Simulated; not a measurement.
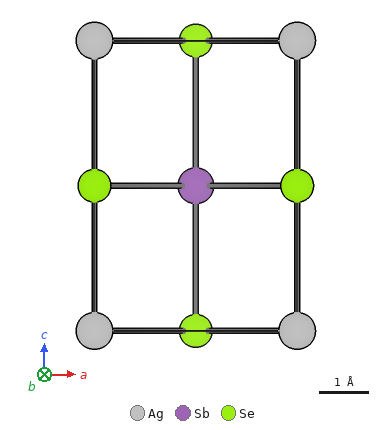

View along the b axis, drawn as a ball-and-stick model. The wireframe shows the conventional unit cell.

Cell dimensions are a = 4.163 Å, b = 4.163 Å, c = 5.962 Å, α = 90.00°, β = 90.00°, γ = 90.00°.

Bond cut-offs: Ag–Se up to 3.44 Å, Sb–Se up to 3.37 Å (cut-off distances).

The composition is AgSbSe₂.

What are the neighbours of Sb?

Answer. Each Sb has six Se in an octahedral arrangement at about 2.9 Å.

Does the bonding give isolated units, chains, sheets or a framework?

Answer. The bonds build a three-dimensional framework.

The structure comes from a structure listed in the Materials Project. The cell was then strained or its atoms displaced on purpose. A calculation with the program used it as input.

At this level of theory the cell isn't at rest (stretched, at -7 GPa), so its distances can differ from those at equilibrium, the more so the softer the solid.

The PBEsol single point behind this (4 atoms in its input) needed 13 s of wall time on one thread (processor not recorded). Launch command: `dft run input.yaml --threads 1 --pin off --max-ram 1331MiB --backend cpu --events-out ev --progress --plain --runs-dir out`. The program was a development build.
